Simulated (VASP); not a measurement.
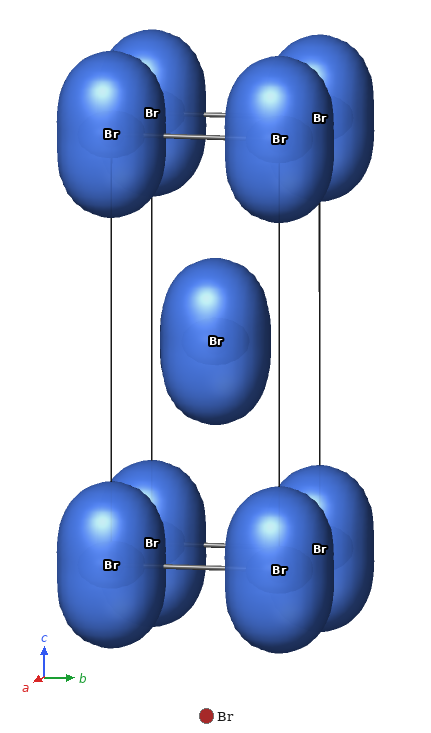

The picture shows: Br. Isosurface of the electron localisation function at 0.8 (blue), seen slightly off an axis. Core shells and regions of very low density are left out. Sticks mark near contacts.

Space group I4/mmm; a cell that goes back to a database of computed crystals (as listed there, or changed since), not necessarily the ambient phase.

Method: VASP, Kohn-Sham DFT of a periodic cell, PBE, VASP PAW PBE potentials, gw, light.

```
Br
1.0
     2.84698    0.00000    0.00000
     0.00000    2.84698    0.00000
     0.00000    0.00000    7.15503
Br
2
Direct
  0.00000 0.00000 0.00000
  0.50000 0.50000 0.50000
```

Question: What do the ELF domains correspond to?

Answer: At this value the surface marks out two regions wrapped around Br (the valence shell of each), counted in one cell of 2 atoms. Any copies at cell faces, edges or corners count once. Profiles from the grid: Br–Br (2.85 Å): the ELF is about 0.30 at the midpoint.

Run time: the PBE single point behind this took 18 s (wall time) on one MPI rank of Intel Xeon 6975P-C (Granite Rapids). Launch command: `mpirun -np 1 vasp_std > vasp.out`. The host was shared, so the time is rough.
